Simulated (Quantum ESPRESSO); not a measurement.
**ZnO: 7 runs along one coordinate**

System: ZnO (4 atoms in the cell).
Method: Kohn-Sham DFT of a periodic cell, PBE, SSSP 1.3 efficiency PBE, no spin polarisation (Quantum ESPRESSO 7.5).

The 7 runs differ only in the geometry, by an even scaling of the cell at fixed fractional positions. The structure derives from an entry of the Crystallography Open Database.

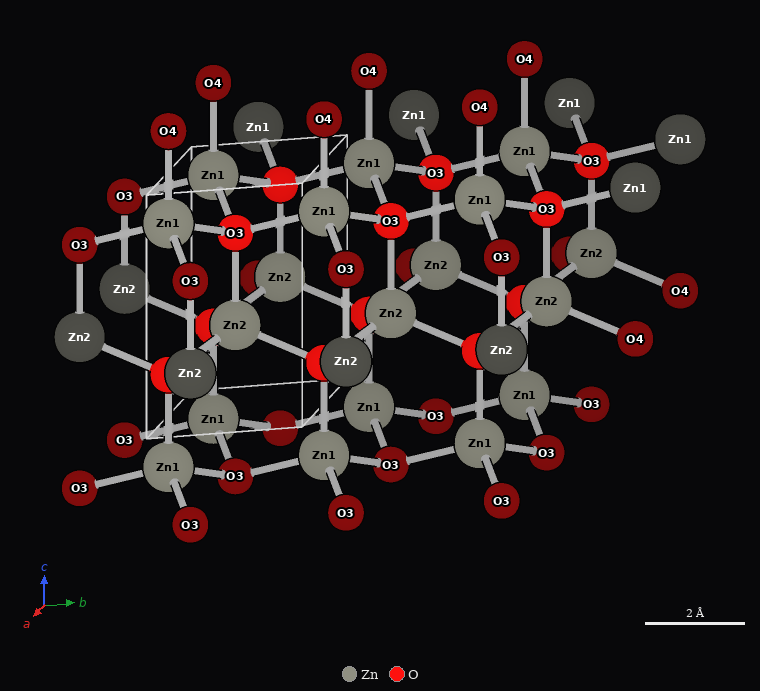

Figure 1. The structure of run 4 (ball-and-stick view of the cell of the calculation, repeated 2 × 3 × 1, seen slightly off an axis; neighbours outside the cell are drawn fainter; atoms are numbered from 1 in the order of the input).

**Input of run 4**
```
&CONTROL
  calculation = 'scf'
  prefix = 'pwscf'
  outdir = './tmp'
  pseudo_dir = './pseudo'
  tprnfor = .true.
  tstress = .true.
  disk_io = 'nowf'
/
&SYSTEM
  ibrav = 0
  nat = 4
  ntyp = 2
  ecutwfc = 55
  ecutrho = 440
  nbnd = 36
  occupations = 'smearing'
  smearing = 'fd'
  degauss = 0.00367493
/
&ELECTRONS
  conv_thr = 8d-10
  electron_maxstep = 120
  mixing_beta = 0.5
/
ATOMIC_SPECIES
Zn    65.3800 Zn_pbe_v1.uspp.F.UPF
O     15.9990 O.pbe-n-kjpaw_psl.0.1.UPF
CELL_PARAMETERS angstrom
   3.2493080000    0.0000000000    0.0000000000
  -1.6246540000    2.8139832727    0.0000000000
   0.0000000000    0.0000000000    5.2057090000
ATOMIC_POSITIONS crystal
Zn     0.6666666667    0.3333333333    0.0000000000
Zn     0.3333333333    0.6666666667    0.5000000000
O      0.3333333333    0.6666666667    0.8790100000
O      0.6666666667    0.3333333333    0.3790100000
K_POINTS automatic
9 9 5 0 0 0
```

Command:
```bash
OMP_NUM_THREADS=1 pw.x -in pw.in > pw.out
```

Lattice vectors (Å) and fractional positions of run 4:
```
   3.249308    0.000000    0.000000
  -1.624654    2.813983    0.000000
   0.000000    0.000000    5.205709
Zn  0.666667  0.333333  0.000000
Zn  0.333333  0.666667  0.500000
O   0.333333  0.666667  0.879010
O   0.666667  0.333333  0.379010
```

Run 3 differs from it as follows:
```diff
-   3.2493080000    0.0000000000    0.0000000000
-  -1.6246540000    2.8139832727    0.0000000000
-   0.0000000000    0.0000000000    5.2057090000
+   3.2274999067    0.0000000000    0.0000000000
+  -1.6137499533    2.7950969099    0.0000000000
+   0.0000000000    0.0000000000    5.1707703030
```

**Results, with one run withheld**

| run | volume per atom (Å³) | free energy per atom, from the lowest run given (meV) | pressure (GPa) | gap on the mesh (eV) |
| --- | --- | --- | --- | --- |
| 1 | 11.186 | 54.44 | 15.86 | 0.89 |
| 2 | 11.424 | 33.43 | 11.89 | 0.86 |
| 3 | 11.662 | ? | ? | ? |
| 4 | 11.900 | 7.63 | 5.11 | 0.80 |
| 5 | 12.138 | 1.78 | 2.23 | 0.77 |
| 6 | 12.376 | 0.00 | −0.37 | 0.75 |
| 7 | 12.614 | 1.89 | −2.71 | 0.72 |

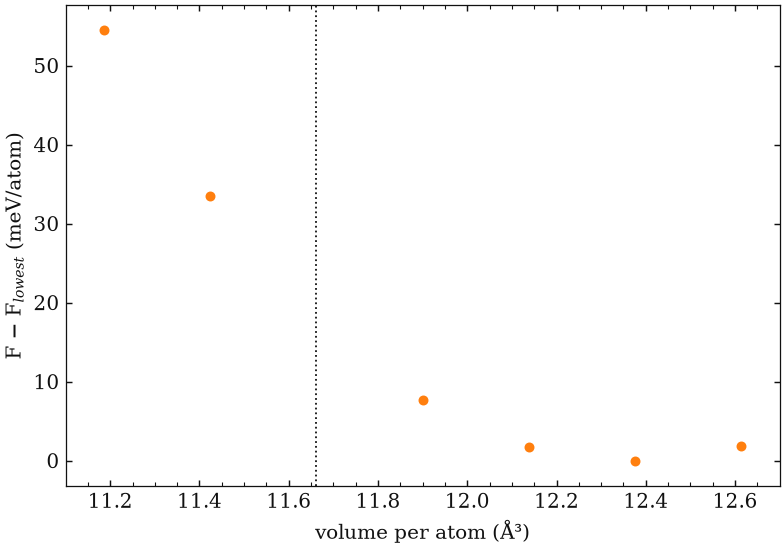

Figure 2. Free energy per atom of the runs given; the dotted line marks run 3.

What should run 3 give?

A cubic polynomial in V^(−2/3) (the Birch–Murnaghan form), fitted to the 6 runs given, misses them by under 0.01 meV per atom. With x = V^(−2/3) − 0.19162 Å⁻², it reads F = 6.918 + 2990.9 x + 3.2487e+05 x² + 3.7014e+05 x³ (meV per atom). At run 3 it gives 18.01 meV per atom, and the run itself gives 18.02. The slope of the fit gives a pressure −dF/dV of 8.62 GPa there, and the run prints 8.32 GPa. The two needn't agree exactly: the fit is approximate, and the printed stress carries an error of its own. The fit has its minimum at 12.368 Å³ per atom, where V d²F/dV² gives 129 GPa. Cell shape and fractional positions are held, so this is the stiffness under even scaling; the relaxed bulk modulus wasn't computed. The gap on the mesh goes, without turning, from 0.89 eV in run 1 to 0.72 eV in run 7; run 3 has 0.83 eV. These are gaps of this functional on this mesh, which can miss the band edges; they aren't the measured gap.

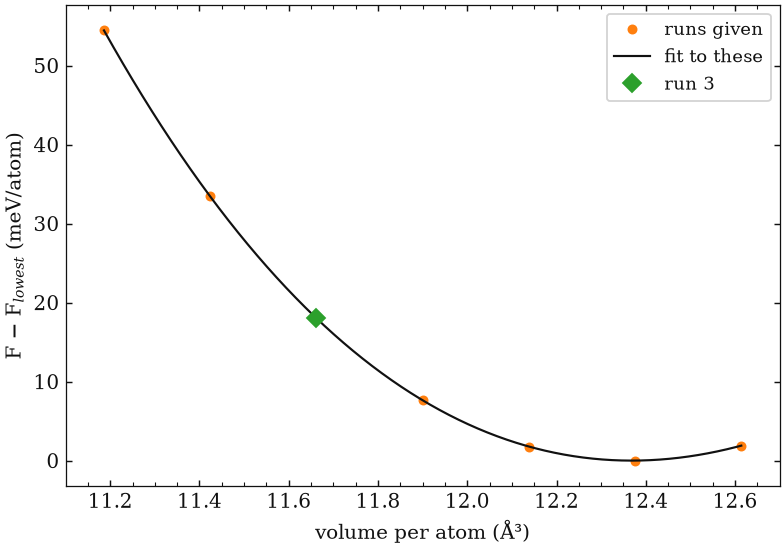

Figure 3. The fit and the withheld run.

**Some lines of the output (run 3)**
```
[...]
     number of k points=    36  Fermi-Dirac smearing, width (Ry)=  0.0037
     total energy              =   -1006.25604456 Ry
     total energy              =   -1006.50257671 Ry
     total energy              =   -1006.56613213 Ry
     total energy              =   -1006.56695242 Ry
     total energy              =   -1006.56711924 Ry
     total energy              =   -1006.56712622 Ry
     total energy              =   -1006.56712667 Ry
     total energy              =   -1006.56712669 Ry
     the Fermi energy is     9.6151 ev
!    total energy              =   -1006.56712670 Ry
     The total energy is F=E-TS. E is the sum of the following terms:
     Computing stress (Cartesian axis) and pressure
          total   stress  (Ry/bohr**3)                   (kbar)     P=       83.18
```

Run times: 7 timed runs behind this (PBE single point; inputs of 4 atoms) took 45 to 49 s of wall time each (median 46 s), on one thread of Arm Neoverse V1. The hosts were shared, so the times are rough.
